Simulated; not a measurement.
**Run report: FeSi, geometry relaxation (part 1 of 2)**

FeSi (P2₁3, 8 atoms in the cell), computed with DFT PBEsol, scalar-relativistic, plane waves, PAW, no spin polarisation.

The structure derives from an entry of the Crystallography Open Database. Figures and captions count atoms from 1; the log counts them from 0 in places.

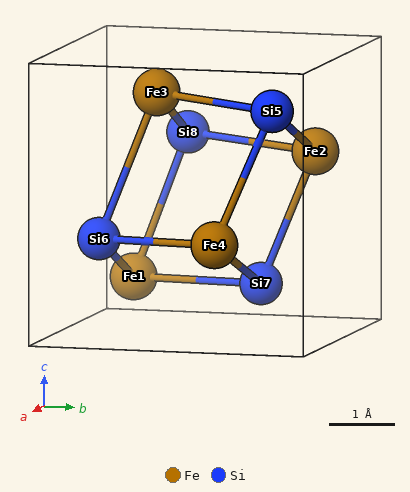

The starting structure (ball-and-stick view of the cell of the calculation, seen slightly off an axis; atoms are numbered from 1 in the order of the input).

**Key numbers**

| quantity | value |
| --- | --- |
| outcome | converged |
| space group (tolerance 0.01 Å) | P2₁3 (198) |
| electrons treated | 80 |
| free energy | −20286.5108 eV |
| Fermi energy | 17.232 eV |
| gap on the k-point mesh | 0.15 eV |
| pressure | 0.02 GPa |
| final volume | 85.37 Å³ |
| largest force (length of the vector) at the end | 0.001 eV/Å |
| final cell | a = 4.403 Å, b = 4.403 Å, c = 4.403 Å, α = 90.00°, β = 90.00°, γ = 90.00° |
| hardware | 2 threads of Intel Xeon (Sapphire Rapids), 176 GiB of memory available, shared host |
| wall time | 40 s (CPU time 77 s) |
| peak memory | 0.49 GiB |

**Notes**

The run has no spin polarisation, so a magnetic state may lie lower.

**Input**
```yaml
crystal:
  lattice:
    - [4.4028615138, 0.0, 0.0]
    - [0.0, 4.4028615138, 0.0]
    - [0.0, 0.0, 4.4028615138]
  atoms:
    - { symbol: Fe, position: [0.1370360825, 0.1370360825, 0.1370360825] }
    - { symbol: Fe, position: [0.3629639175, 0.8629639175, 0.6370360825] }
    - { symbol: Fe, position: [0.6370360825, 0.3629639175, 0.8629639175] }
    - { symbol: Fe, position: [0.8629639175, 0.6370360825, 0.3629639175] }
    - { symbol: Si, position: [0.8411665561, 0.8411665561, 0.8411665561] }
    - { symbol: Si, position: [0.6588334439, 0.1588334439, 0.3411665561] }
    - { symbol: Si, position: [0.3411665561, 0.6588334439, 0.1588334439] }
    - { symbol: Si, position: [0.1588334439, 0.3411665561, 0.6588334439] }
basis:
  ecutwfc: 420
kpoints:
  mp_grid: { grid: [8, 8, 8] }
hamiltonian:
  xc: pbesol
scf:
  occupations: { method: gaussian, width: 0.01 }
output:
  forces: true
  stress: true
  eigenvalues: true
  write_density: true
  write_potential: true
  elf: true
  volumetric_format: npy
relax:
  adjacent_minimum: "off"
  f_tol: 0.005
  max_steps: 80
  cell: { stress_tol: 0.05 }
```

Command:
```bash
dft run input.yaml --threads 2 --pin off --max-ram 5120MiB --backend cpu --events-out ev --progress --plain --runs-dir out
```

**What the program printed**
```
Engine: dft, x86_64-unknown-linux-gnu
Pseudopotentials: kind: paw
Pseudopotential: Fe, paw, valence charge 16, recommended cutoff 420 eV (normal), Fe.paw
Pseudopotential: Si, paw, valence charge 4, recommended cutoff 420 eV (normal), Si.paw
Functional definition: PBEsol
  exchange = pbesol_x
  correlation = pbesol_c
Crystal: 8 atoms, lattice volume = 85.350 Å³
Basis set: ecut = 420 eV, 1743 PW (Γ), exchange–correlation on 60×60×60 points (8 copies of the dense FFT grid, shifted against one another)
Bands: 48, of which v1, the nominal top of the filled ones, is band 40 counted from 1 (39 counted from 0)
Symmetry: 12 space group operations
Space group: P213 (ITA 198), of the structure as read, at distance tolerance 4.4e-5 Å
k-points: 45 of 512 (time reversal used)
Non-local potential: Fe, projectors of the file, l = 0: 3, l = 1: 2, l = 2: 3, l = 3: 1
Non-local potential: Si, projectors of the file, l = 0: 2, l = 1: 2, l = 2: 2
PAW form: soft (Blöchl's): semilocal exchange-correlation on the pseudo side does not see the compensation charge
PAW frozen core: Fe, regenerated for the run's functional, and the local potential with it (the file was generated under x = pbe(κ = 0.804, μ = 0.2195149727645171), c = pbe(β = 0.06672455060314922))
PAW frozen core: Si, regenerated for the run's functional, and the local potential with it (the file was generated under x = pbe(κ = 0.804, μ = 0.2195149727645171), c = pbe(β = 0.06672455060314922))
PAW one-centre angular grid: Fe, 590 points (default); XC on 64 Gauss nodes
PAW one-centre angular grid: Si, 110 points (default); XC on 64 Gauss nodes
Initial density: superposition of atomic densities (neutral atoms: chi_scale 0, normalization atom), corrected by the library's trained network
Initial wavefunctions: pseudopotential atomic-orbital guess
Functional: x = pbesol(κ = 0.804, μ = 0.12345679012345678), c = pbesol(β = 0.046)
SCF iter   1: F=—  HF=-20286.550030 eV  |F-HF|=—  |Δ(HF+E_count)|=         —  Δρ=1.91e-2  dr2=1.60e-1  ethr=1.77e-3  ⟨swp⟩=6.4  Hψ=8319  notcnv=0
preconditioner: auto → Resta (q_TF=auto, 2.699 Å⁻¹)  ε∞=22.3  [insulator: Δε(μ)=0.180 eV  Ē_g=6.029 eV  σ=0.010 eV  W_gap=1.00  n_scr=26 (ndim 8)  ℏωp=27.8 eV  f_vac=0.000  D(μ)=0.00/eV (n_scr^D=0)  ε∞_Penn≈22.3]
SCF iter   2: F=—  HF=-20286.514306 eV  |F-HF|=—  |Δ(HF+E_count)|=   3.57e-2  Δρ=5.53e-3  dr2=1.28e-2  ethr=2.00e-4  ⟨swp⟩=2.9  Hψ=3478  notcnv=0  defer=138
SCF iter   3: F=—  HF=-20286.510944 eV  |F-HF|=—  |Δ(HF+E_count)|=   3.36e-3  Δρ=1.19e-3  dr2=8.87e-4  ethr=1.60e-5  ⟨swp⟩=2.0  Hψ=2989  notcnv=0  defer=138
SCF iter   4: F=—  HF=-20286.510723 eV  |F-HF|=—  |Δ(HF+E_count)|=   2.20e-4  Δρ=3.26e-4  dr2=8.04e-5  ethr=1.11e-6  ⟨swp⟩=2.1  Hψ=3317  notcnv=0  defer=138
SCF iter   5: F=—  HF=-20286.510704 eV  |F-HF|=—  |Δ(HF+E_count)|=   1.95e-5  Δρ=8.07e-5  dr2=4.21e-6  ethr=1.00e-7  ⟨swp⟩=2.0  Hψ=2934  notcnv=0  defer=138
SCF iter   6: F=—  HF=-20286.510703 eV  |F-HF|=—  |Δ(HF+E_count)|=   1.08e-6  Δρ=2.14e-5  dr2=3.00e-7  ethr=5.26e-9  ⟨swp⟩=2.0  Hψ=2998  notcnv=0  defer=138
SCF iter   7: F=-20286.510703 eV  HF=-20286.510703 eV  |F-HF|=1.55e-8  |Δ(HF+E_count)|=   7.59e-9  Δρ=5.03e-6  dr2=1.77e-8  ethr=1.25e-10  ⟨swp⟩=12.2  Hψ=14530  notcnv=0
SCF 1 converged in 7 iterations: F = -20286.510703 eV  dr2 = 1.77e-8
  greatest PAW one-centre occupation: 1.000 electrons in one spin orbital (limit 2), on the Fe atom at site 0 (counted from 0), in its partial waves of l = 1
relax step   1: F+E_penalty+E_count = -20286.51070264 eV  Δ(F+E_penalty+E_count) = +0.000e0 eV  max|allowed force component| = 1.162e-2 eV/Å  Δτ_max = 0.0000 Å  P = +0.027 GPa  Ω = 85.350 Å³  (7 SCF iters, dr2 threshold 1.00e-7 eV, accepted)
Crystal: 8 atoms, lattice volume = 85.363 Å³
Initial density: handed on by an earlier stage of this run
Initial wavefunctions: those handed on with the density
iter 1 solved again at ethr=6.50e-9 eV; its pass at ethr=3.10e-3 eV (dr2=5.20e-6 eV) is discarded
SCF iter   1: F=—  HF=-20286.510740 eV  |F-HF|=—  |Δ(HF+E_count)|=         —  Δρ=1.32e-4  dr2=5.20e-6  ethr=6.50e-9  ⟨swp⟩=2.1  Hψ=8398  notcnv=0
preconditioner: auto → Resta (q_TF=auto, 2.699 Å⁻¹)  ε∞=22.6  [insulator: Δε(μ)=0.149 eV  Ē_g=5.995 eV  σ=0.010 eV  W_gap=1.00  n_scr=26 (ndim 8)  ℏωp=27.8 eV  f_vac=0.000  D(μ)=0.00/eV (n_scr^D=0)  ε∞_Penn≈22.6]
SCF iter   2: F=—  HF=-20286.510747 eV  |F-HF|=—  |Δ(HF+E_count)|=   6.62e-6  Δρ=6.94e-5  dr2=1.65e-6  ethr=6.50e-9  ⟨swp⟩=1.0  Hψ=2160  notcnv=0
SCF iter   3: F=—  HF=-20286.510746 eV  |F-HF|=—  |Δ(HF+E_count)|=   4.21e-7  Δρ=8.98e-6  dr2=6.38e-8  ethr=2.06e-9  ⟨swp⟩=2.6  Hψ=3715  notcnv=0
iter 4 did not close the SCF: its close was put off for the readings that it lacked (scf_convergence_deferred on its scf_iter line)
SCF iter   4: F=-20286.510746 eV  HF=-20286.510746 eV  |F-HF|=5.38e-9  |Δ(HF+E_count)|=   1.98e-8  Δρ=3.59e-6  dr2=6.90e-9  ethr=7.98e-11  ⟨swp⟩=2.0  Hψ=3236  notcnv=0
iter 5 did not close the SCF: its close was put off for the readings that it lacked (scf_convergence_deferred on its scf_iter line)
SCF iter   5: F=-20286.510746 eV  HF=-20286.510746 eV  |F-HF|=2.91e-11  |Δ(HF+E_count)|=   1.01e-9  Δρ=7.22e-7  dr2=2.08e-10  ethr=8.63e-12  ⟨swp⟩=2.1  Hψ=2893  notcnv=0
SCF iter   6: F=-20286.510746 eV  HF=-20286.510746 eV  |F-HF|=2.18e-11  |Δ(HF+E_count)|=  7.28e-12  Δρ=2.26e-7  dr2=3.40e-11  ethr=1.00e-12  ⟨swp⟩=5.0  Hψ=10256  notcnv=0
SCF 2 converged in 6 iterations: F = -20286.510746 eV  dr2 = 3.40e-11
  greatest PAW one-centre occupation: 1.000 electrons in one spin orbital (limit 2), on the Fe atom at site 3 (counted from 0), in its partial waves of l = 1
relax step   2: F+E_penalty+E_count = -20286.51074632 eV  Δ(F+E_penalty+E_count) = -4.369e-5 eV  max|allowed force component| = 7.510e-3 eV/Å  Δτ_max = 0.0005 Å  P = +0.008 GPa  Ω = 85.363 Å³  energy of the carried Pulay correction = -7.242e-6 eV  (6 SCF iters, accepted)
Crystal: 8 atoms, lattice volume = 85.375 Å³
iter 1 solved again at ethr=3.19e-8 eV; its pass at ethr=3.10e-3 eV (dr2=2.55e-5 eV) is discarded
SCF iter   1: F=—  HF=-20286.510769 eV  |F-HF|=—  |Δ(HF+E_count)|=         —  Δρ=3.03e-4  dr2=2.56e-5  ethr=3.19e-8  ⟨swp⟩=2.0  Hψ=8284  notcnv=0
preconditioner: auto → Resta (q_TF=auto, 2.699 Å⁻¹)  ε∞=22.6  [insulator: Δε(μ)=0.150 eV  Ē_g=5.995 eV  σ=0.010 eV  W_gap=1.00  n_scr=26 (ndim 8)  ℏωp=27.8 eV  f_vac=0.000  D(μ)=0.00/eV (n_scr^D=0)  ε∞_Penn≈22.6]
SCF iter   2: F=—  HF=-20286.510771 eV  |F-HF|=—  |Δ(HF+E_count)|=   1.63e-6  Δρ=1.61e-4  dr2=8.90e-6  ethr=3.19e-8  ⟨swp⟩=1.0  Hψ=2160  notcnv=0
SCF iter   3: F=—  HF=-20286.510766 eV  |F-HF|=—  |Δ(HF+E_count)|=   4.80e-6  Δρ=1.21e-5  dr2=1.26e-7  ethr=1.11e-8  ⟨swp⟩=2.4  Hψ=3474  notcnv=0
SCF iter   4: F=—  HF=-20286.510780 eV  |F-HF|=—  |Δ(HF+E_count)|=   1.38e-5  Δρ=5.12e-6  dr2=1.21e-8  ethr=1.57e-10  ⟨swp⟩=2.0  Hψ=3238  notcnv=0
iter 5 did not close the SCF: its close was put off for the readings that it lacked (scf_convergence_deferred on its scf_iter line)
SCF iter   5: F=-20286.510780 eV  HF=-20286.510780 eV  |F-HF|=1.07e-9  |Δ(HF+E_count)|=   1.32e-9  Δρ=1.68e-6  dr2=1.50e-9  ethr=1.51e-11  ⟨swp⟩=2.6  Hψ=3553  notcnv=0
SCF iter   6: F=-20286.510780 eV  HF=-20286.510780 eV  |F-HF|=1.09e-10  |Δ(HF+E_count)|=  1.96e-10  Δρ=4.95e-7  dr2=1.31e-10  ethr=1.88e-12  ⟨swp⟩=4.3  Hψ=11051  notcnv=0
SCF 3 converged in 6 iterations: F = -20286.510780 eV  dr2 = 1.31e-10
relax step   3: F+E_penalty+E_count = -20286.51077997 eV  Δ(F+E_penalty+E_count) = -3.365e-5 eV  max|allowed force component| = 3.856e-4 eV/Å  Δτ_max = 0.0009 Å  P = +0.016 GPa  Ω = 85.375 Å³  energy of the carried Pulay correction = -1.348e-5 eV  (6 SCF iters, dr2 threshold 3.53e-9 eV, accepted)
Initial wavefunctions: pseudopotential atomic-orbital guess (no wavefunctions were taken with the density)
iter 1 solved again at ethr=5.49e-7 eV; its pass at ethr=3.10e-3 eV (dr2=4.39e-4 eV) is discarded
SCF iter   1: F=—  HF=-20286.510767 eV  |F-HF|=—  |Δ(HF+E_count)|=         —  Δρ=2.04e-6  dr2=1.00e-9  ethr=5.49e-7  ⟨swp⟩=3.1  Hψ=13962  notcnv=0
eigensolver tolerance schedule: the retry pair's looser diagonalisation over-reported the residual by 437103.84 of it (diagonalisation noise at an unbounded share of the residual, at the tolerance the schedule requests for it); recorded, not acted on — ethr = c·dr2/N_el stays at c = 1.0e-1
SCF iter   2: F=—  HF=-20286.510780 eV  |F-HF|=—  |Δ(HF+E_count)|=   1.28e-5  Δρ=9.36e-7  dr2=2.96e-10  ethr=1.25e-12  ⟨swp⟩=3.7  Hψ=6185  notcnv=0
SCF iter   3: F=—  HF=-20286.510780 eV  |F-HF|=—  |Δ(HF+E_count)|=  3.27e-11  Δρ=6.39e-7  dr2=1.37e-10  ethr=1.00e-12  ⟨swp⟩=1.0  Hψ=2160  notcnv=0
iter 4 did not close the SCF: its close was put off for the readings that it lacked (scf_convergence_deferred on its scf_iter line)
SCF iter   4: F=-20286.510780 eV  HF=-20286.510780 eV  |F-HF|=7.28e-12  |Δ(HF+E_count)|=  1.09e-11  Δρ=1.60e-7  dr2=1.19e-11  ethr=1.00e-12  ⟨swp⟩=1.0  Hψ=2160  notcnv=0
iter 5 did not close the SCF: its close was put off for the readings that it lacked (scf_convergence_deferred on its scf_iter line)
SCF iter   5: F=-20286.510780 eV  HF=-20286.510780 eV  |F-HF|=3.64e-12  |Δ(HF+E_count)|=  7.28e-12  Δρ=4.83e-8  dr2=1.05e-12  ethr=1.00e-12  ⟨swp⟩=1.0  Hψ=2160  notcnv=0
iter 6 did not close the SCF: its close was put off for the readings that it lacked (scf_convergence_deferred on its scf_iter line)
SCF iter   6: F=-20286.510780 eV  HF=-20286.510780 eV  |F-HF|=0.00e0  |Δ(HF+E_count)|=    0.00e0  Δρ=3.50e-8  dr2=3.61e-13  ethr=1.00e-12  ⟨swp⟩=1.0  Hψ=2160  notcnv=0
iter 7 did not close the SCF: its close was put off for the readings that it lacked (scf_convergence_deferred on its scf_iter line)
SCF iter   7: F=-20286.510780 eV  HF=-20286.510780 eV  |F-HF|=7.28e-12  |Δ(HF+E_count)|=    0.00e0  Δρ=2.05e-8  dr2=1.22e-13  ethr=1.00e-12  ⟨swp⟩=1.0  Hψ=2160  notcnv=0
SCF iter   8: F=-20286.510780 eV  HF=-20286.510780 eV  |F-HF|=3.64e-12  |Δ(HF+E_count)|=    0.00e0  Δρ=1.10e-8  dr2=3.19e-14  ethr=1.00e-12  ⟨swp⟩=2.0  Hψ=6222  notcnv=0
SCF 4 converged in 8 iterations: F = -20286.510780 eV  dr2 = 3.19e-14
  greatest PAW one-centre occupation: 1.000 electrons in one spin orbital (limit 2), on the Fe atom at site 2 (counted from 0), in its partial waves of l = 1
relax step   4: F+E_penalty+E_count = -20286.51077997 eV  Δ(F+E_penalty+E_count) = -7.640e-11 eV  max|allowed force component| = 3.876e-4 eV/Å  Δτ_max = 0.0000 Å  P = +0.016 GPa  Ω = 85.375 Å³  stress off target by 1.64e-2 GPa  SCF on the basis re-selected at this cell (its energy is not comparable with the rows above)  (8 SCF iters)
```

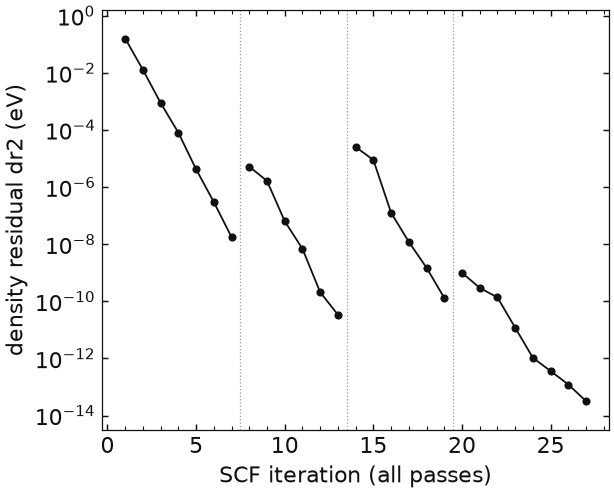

Convergence of the self-consistent field: density residual dr2 against the SCF iteration. The dotted lines part the SCF passes of the relaxation: geometry steps, rejected trials and re-solves on a re-selected basis. The passes take 7, 6, 6 and 8 iterations.

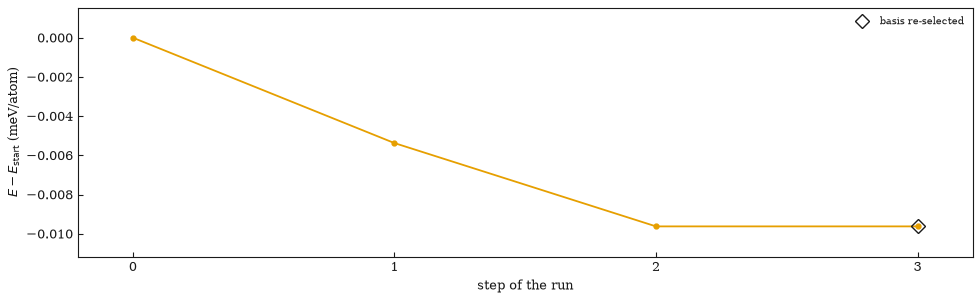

Progress of the relaxation, step by step (the first geometry is step 0 here and step 1 in the log). The energy falls by next to nothing (0.0 meV per atom) in 2 geometry steps. The largest force component goes from 0.012 to 0.00039 eV/Å. Pressure: 0.03 GPa at the start and 0.02 GPa at the end. No atom moves by more than 0.005 Å. The cell stays as it was. The space group stays P2_13 (No. 198). A last SCF at the same geometry on a re-selected plane-wave basis shifts the energy by next to nothing (0.0 meV per atom). (Atoms are counted from 1 in the order of the input.)
